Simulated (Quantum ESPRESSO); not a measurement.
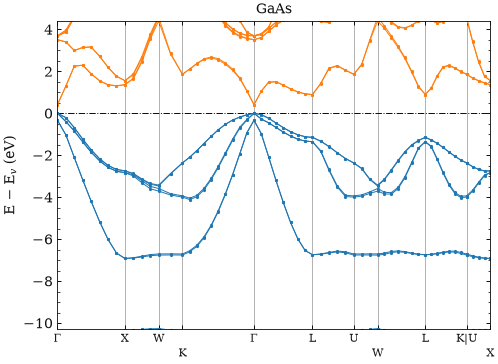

Band structure. Energies are counted from the top of the valence band. The path has few k points, so lines between them are rough.

Which Bravais lattice do the labels of the path belong to?

Answer. A face-centred cubic lattice: the path Γ–X–W–K–Γ–L–U–W–L–K|U–X runs through the special points of its Brillouin zone.

Calculation on zincblende GaAs, space group F-43m (No. 216), 2 atoms in the primitive cell; cubic a = 5.654 Å.

Level of theory: PBE, PseudoDojo 0.4 FR PBE standard, spin-orbit coupling, no magnetisation, 8×8×8 k mesh, 1143 eV cutoff, Fermi-Dirac smearing of 0.05 eV; code Quantum ESPRESSO.

Read off the fundamental gap and say whether it is direct.

Answer. The bands leave a gap. The gap along this path is 0.41 eV and direct: both edges lie at Γ.

How far under the valence-band top at Γ does the next level lie, and what are the degeneracies?

Answer. The valence-band top at Γ is fourfold; a twofold level follows 0.33 eV lower.

What are the direct gaps at Γ, U and K?

Answer. The direct gaps are 0.41 eV at Γ, 4.22 eV at U and 4.22 eV at K.

How much do the top valence band and the lowest conduction band disperse along the path?

Answer. The top valence band spans 3.4 eV and the lowest conduction band 4.0 eV.

LDA, GGA and most meta-GGA functionals understate gaps. The cell is at 3 GPa in this functional.

The PBE band structure with spin-orbit coupling behind this (2 atoms in its input) took 10 min (wall time) on one thread of Arm Neoverse V1. The host was shared with other jobs, which can slow a run. The version of Quantum ESPRESSO was 7.5.
